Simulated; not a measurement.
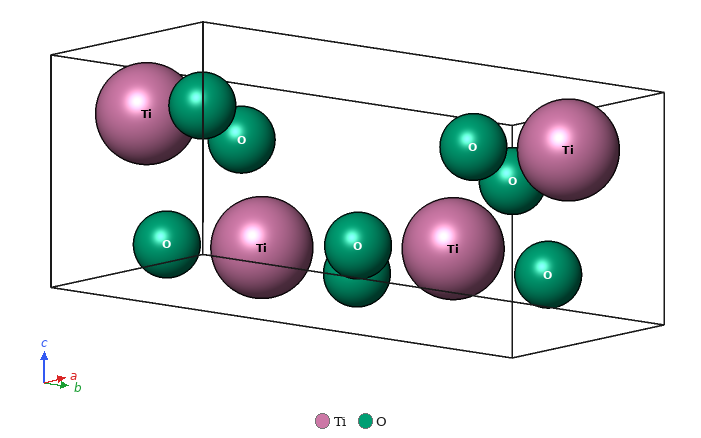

A spheres-only picture of a crystal structure, seen from a general direction. The box is the conventional unit cell; atoms on or close to its faces, edges and corners are drawn wherever they repeat.

TiO2, space group Ima2 (No. 46), a = 3.80 Å, b = 9.66 Å, c = 3.80 Å, α = 90.00°, β = 90.00°, γ = 90.00°.

Setup: unnamed code, DFT r2SCAN+U, scalar-relativistic, plane waves, PAW; a 500 eV plane-wave basis, k-points about 0.29 Å⁻¹ apart, Gaussian smearing of 0.05 eV, U_eff = 4.00 eV on Ti d, no spin polarisation.

Question: Classify it as metallic or gapped, with the value.

Answer: An insulator at this level, with a gap of 3.47 eV on the k-mesh (the true edges may lie between mesh points, so the gap can be somewhat smaller).

Question: State the hydrostatic pressure.

Answer: The computed pressure is 4.2 GPa (compressed: it would expand). The stress isn't hydrostatic: its largest component is 12.2 GPa in size.

Its origin is a structure as deposited in the Crystallography Open Database. The cell was then strained or its atoms displaced on purpose. A calculation with the program used it as input.

At this level of theory the run's own cell isn't at rest (compressed, at 4 GPa and force components up to 2.1 eV/Å), so its distances can differ from those at equilibrium, the more so the softer the solid.

Timing: the r2SCAN+U single point behind this (6 atoms in its input) took 50 s of wall time on one thread of Intel Xeon Platinum 8488C (Sapphire Rapids), with a peak memory of 1 GiB. Launch command: `dft run input.yaml --threads 1 --pin off --max-ram 2560MiB --backend cpu --events-out ev --progress --plain --runs-dir out`. The host was shared with other jobs. The program was a development build.
